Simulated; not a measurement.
SiRu

```
Ru Si
1.0
     2.87671    0.00000    0.00000
     0.00000    2.87671    0.00000
     0.00000    0.00000    2.87671
Ru Si
1 1
Direct
  0.00000 0.00000 0.00000
  0.50000 0.50000 0.50000
```

Space group Pm-3m; a cell that goes back to a database of computed crystals (as listed there, or changed since), not necessarily the ambient phase; computed pressure about 9 GPa in this cell.

The calculation used an electronic-structure code, Kohn-Sham DFT of a periodic cell, PBE0, built-in PAW.

The density is the valence pseudo-density of a PAW calculation; it isn't the true density close to the nuclei.

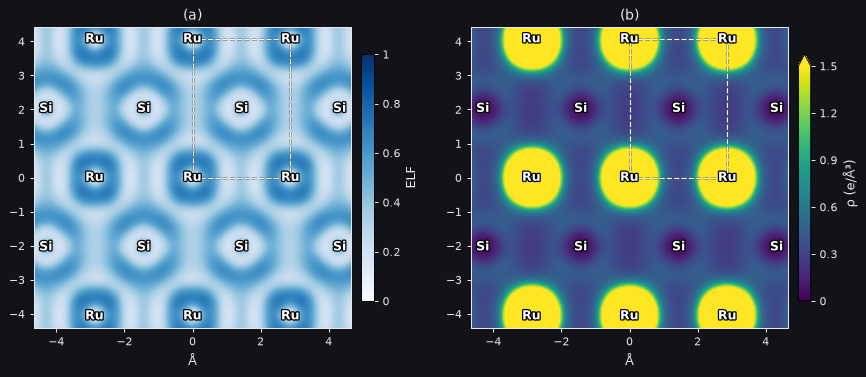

Figure 1. (a) electron localisation function; (b) valence electron density on the (011) plane of the conventional cell.

Question: Read the bonding off the picture.

Answer: The section cuts through Ru and Si sites.
Si–Ru (2.49 Å): the density is about 0.48 e/Å³ at the midpoint; the ELF peaks at about 0.65 in the valence shell of Si, 0.9 Å from its nucleus, and is about 0.40 at the midpoint.
Between the atoms the lowest density in this plane is 0.26 e/Å³.
The features right at Ru lie inside the PAW spheres, where the map follows smoothed inner orbitals and isn't to be read closely.

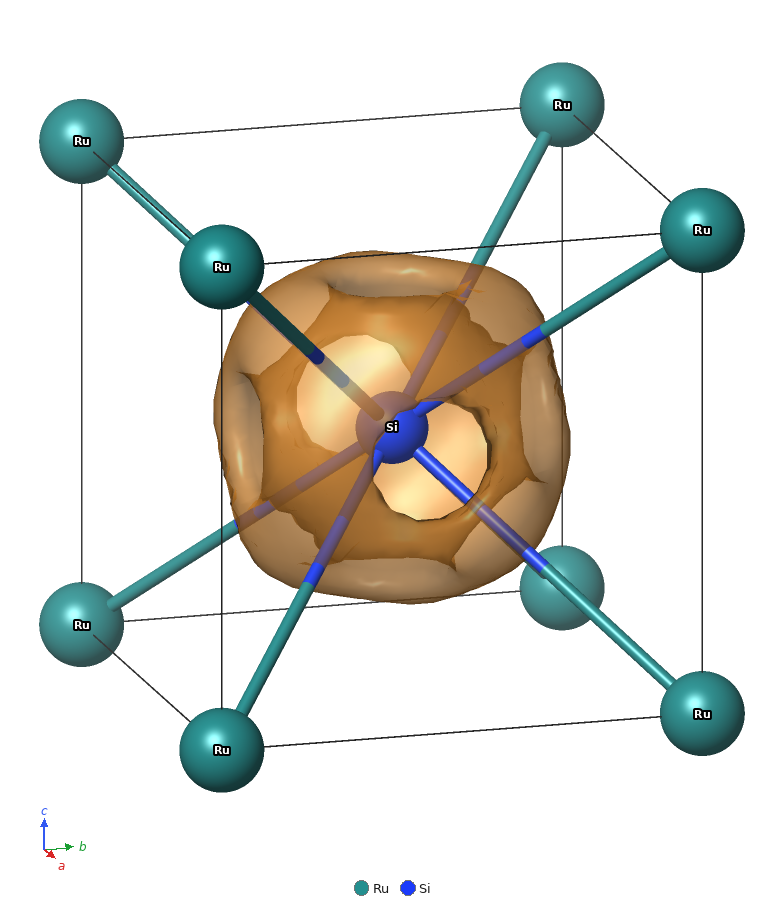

Figure 2. Isosurface of the ELF at 0.55 (orange), seen slightly off an axis. Only the valence region is drawn (cores and ρ < 0.01 e/Å³ removed). Sticks mark near contacts.

Question: Where are the electrons localised?

Answer: At this value the surface marks out one region wrapped around Si (its valence shell), counted in one cell of 2 atoms. Any copies at cell faces, edges or corners count once.

Question: Does the calculation give a band gap?

Answer: It is metallic or semimetallic at this level of theory: no gap opens.

Timing: the PBE0 single point behind this (2 atoms in its input) took 20 s of wall time on one NVIDIA H100 GPU, with 2 threads of AMD EPYC 7R13 (Zen 3). The host was shared, so the time is rough. The program was a development build.
